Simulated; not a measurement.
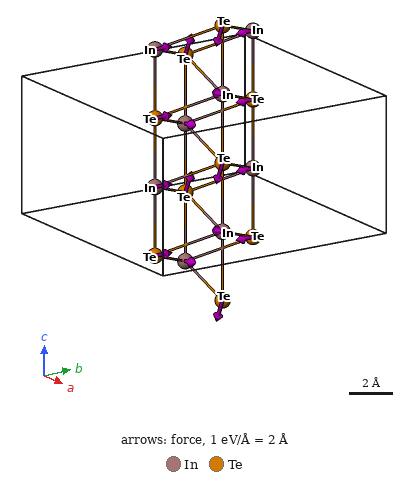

Starting geometry of a wire of composition InTe with the computed forces as purple arrows. Style: ball-and-stick. Shown: the cell of the calculation, with the vacuum cut short, from a free direction.

Case: wire along [1 1 1], 8 atoms a period.

Computed with DFT PBE, scalar-relativistic, plane waves, PAW. Settings: plane-wave cutoff 420 eV; k-point mesh 1 × 1 × 5; occupations gaussian; smearing width 0.05 eV; no spin polarisation; cell relaxed at fixed a, b, alpha, beta, gamma; force threshold 0.02 eV/Å; at most 45 steps.

Is this structure relaxed? If not, where do the atoms go?

Answer. It isn't relaxed: the largest force vector, on Te atoms, is 0.66 eV/Å. The final displacements follow the starting forces only in part (cosine between the two patterns 0.42). The largest moves relative to the layer's centre, 1.33 Å, are those of Te atoms. Largest moves by element: Te 1.33 Å, In 0.99 Å. Along the periodic axis the drawn cell goes c 6.726 → 5.785 Å (−14.0 %). Near-neighbour distances that change, for instance: In–Te 3.363 → 5.211 Å, In–Te 3.363 → 2.970 Å, In–Te 3.363 → 3.101 Å. Bonds break: In–Te (3.36 → 5.21 Å). Among the angles between lasting bonds that change: In–Te–In 109.5° → 72.2°, Te–In–Te 70.5° → 107.8°, In–Te–In 109.5° → 79.4°. The energy falls by 2.979 eV per cell of the calculation in 10 accepted moves (11 points after the start). Largest force component: 0.6 eV/Å at the start, 0.0013 eV/Å at the end. The SCF was repeated once at an unchanged geometry on a basis and grid sized afresh for the cell, which shifted the energy by 5.0 meV per cell of the calculation at most.

Limits of the set-up: the k-point mesh is coarse for a cell with partly filled bands.

Time and hardware: the PBE cell relaxation behind this (8 atoms in its input) needed 75 s on 4 threads of Intel Xeon Platinum 8488C (Sapphire Rapids), with a peak memory of 1.8 GiB. Command: `dft run input.yaml --threads 4 --pin off --max-ram 9216MiB --backend cpu --events-out ev --progress --plain --runs-dir out`. The host was shared with other jobs. The program was a development build.
